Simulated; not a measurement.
A structure file:

```
Al O
1.0
     3.15695    0.00000    0.00000
     0.00000   12.01666    0.00000
    -1.39508    0.00000    5.01201
Al O
8 12
Direct
  0.58025 0.83422 0.15806
  0.81894 0.56679 0.17807
  0.18106 0.06679 0.32193
  0.41975 0.33422 0.34194
  0.58025 0.66578 0.65806
  0.81894 0.93321 0.67807
  0.18106 0.43321 0.82193
  0.41975 0.16578 0.84194
  0.01835 0.87375 0.00607
  0.59637 0.69445 0.00566
  0.67312 0.99207 0.30987
  0.32688 0.49207 0.19013
  0.98165 0.37375 0.49393
  0.40363 0.19445 0.49434
  0.59637 0.80555 0.50566
  0.01835 0.62625 0.50607
  0.67312 0.50793 0.80987
  0.32688 0.00793 0.69013
  0.40363 0.30555 0.99434
  0.98165 0.12625 0.99393
```

Characterise the structure given above.

Formula: Al2O3. Symmetry: P2_1/c (No. 14), primitive monoclinic lattice. The cell comprises 4 formula units: 8 Al, 12 O. The neighbours of Al are five O in a distorted trigonal bipyramidal arrangement at 1.80 to 2.05 Å. O takes three kinds of site: 4e with three Al in a distorted trigonal planar arrangement at 1.80 to 1.83 Å; 4e with three Al at 1.82 to 1.86 Å; 4e with four Al at 1.81 to 2.05 Å. The bonds build a three-dimensional framework.

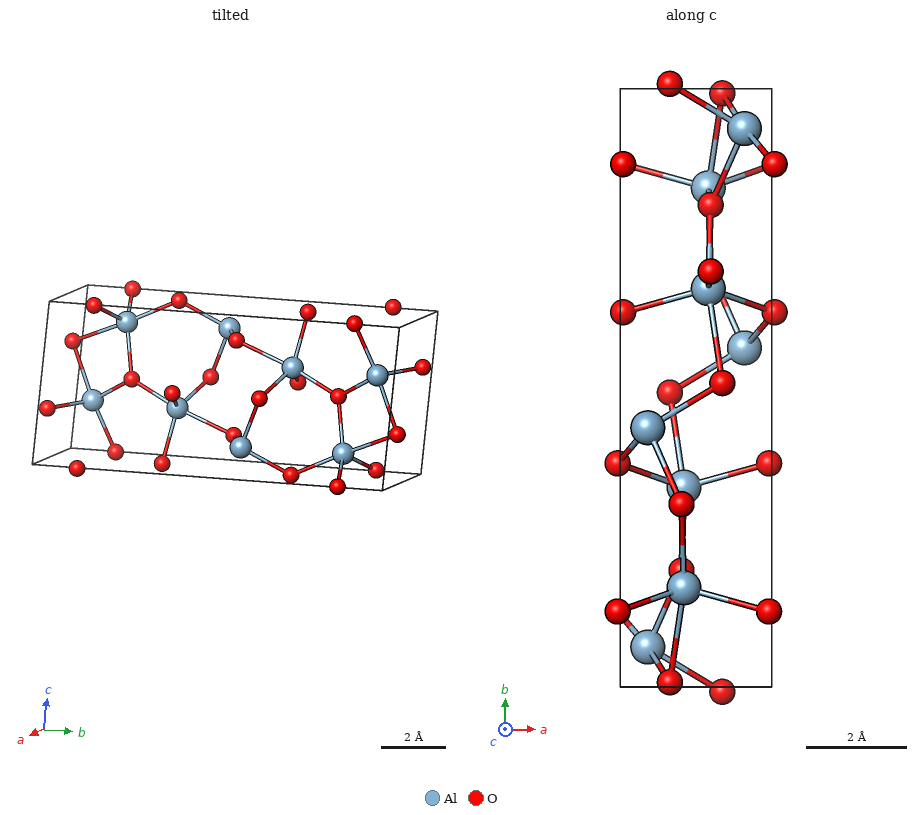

Shown here is a ball-and-stick view of the crystal, taken slightly off an axis and along the c axis. The edges of the conventional unit cell are marked.

The starting point was a structure listed in the Materials Project. Earlier steps of the study may have refined or changed the cell and positions. A calculation with the program used it as input.

At this level of theory the cell isn't at rest (compressed, at 7 GPa), so its distances can differ from those at equilibrium, the more so the softer the solid.

Run time: a run of the calculation behind this (20 atoms in its input) took 44 s of wall time on one thread of Arm Neoverse V2. Launch command: `dft run input.yaml --threads 1 --pin off --max-ram 2560MiB --backend cpu --events-out ev --progress --plain --runs-dir out`. The host was shared, so the time is rough. The program was a development build.
